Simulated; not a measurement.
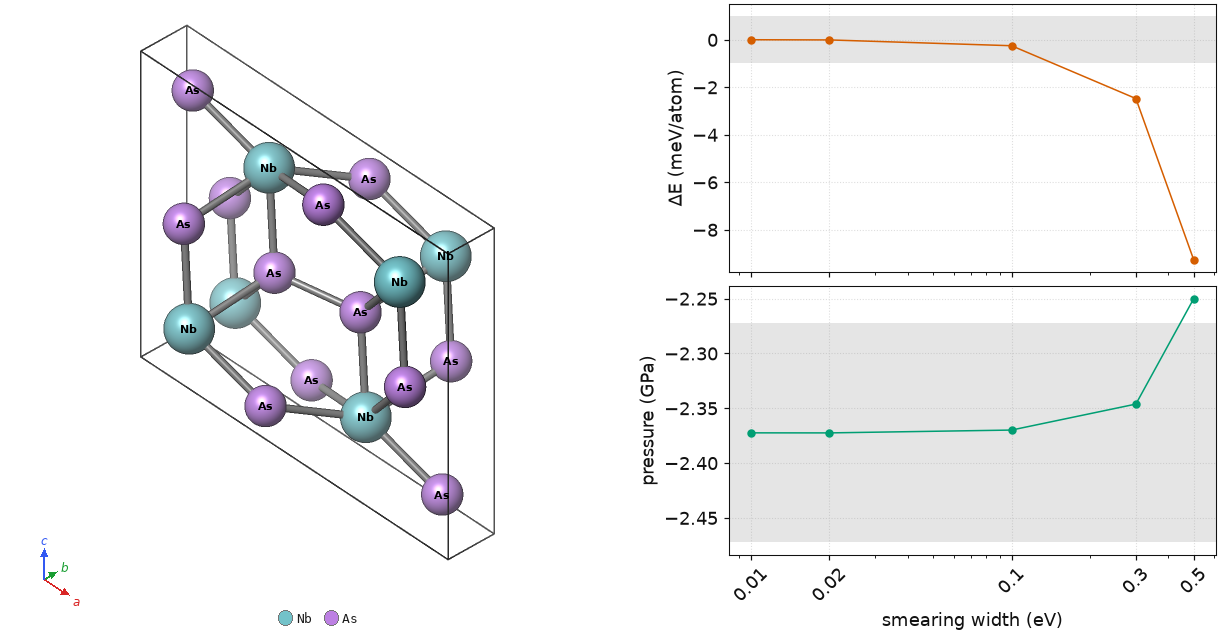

Beside the plot: the structure in its conventional cell.

Scan of the smearing width.
NbAs$_{2}$ (C2/m, 6 atoms in the cell); the program, DFT PBEsol, scalar-relativistic, plane waves, PAW; cutoff 420 eV, 12×12×6 k-mesh, Gaussian smearing.
ΔE is the free energy less its value at the smallest setting, 0.01 eV.
Dashed lines or grey bands mark the tolerance: 1 meV/atom and 0.1 GPa.
The atoms sit off their equilibrium sites.

What is enough for the free energy to 1 meV/atom?

The free energy is within 1 meV/atom of the smallest setting's value from 0.1 eV down. It is off by −9.3 meV/atom at 0.5 eV and −2.5 meV/atom at 0.3 eV. The free energy falls with the width because it holds the −TS term of the fractional occupations.

And the pressure, to 0.1 GPa?

The pressure is within 0.1 GPa of the smallest setting's value from 0.3 eV down. It is −2.25 GPa at 0.5 eV and −2.37 GPa at 0.01 eV.

Cost: 5 timed runs behind this (PBEsol single point; inputs of 6 atoms) took 47 to 74 s of wall time each (median 54 s), on one thread of Intel Xeon Platinum 8375C (Ice Lake). The hosts were shared with other jobs. The program was a development build.
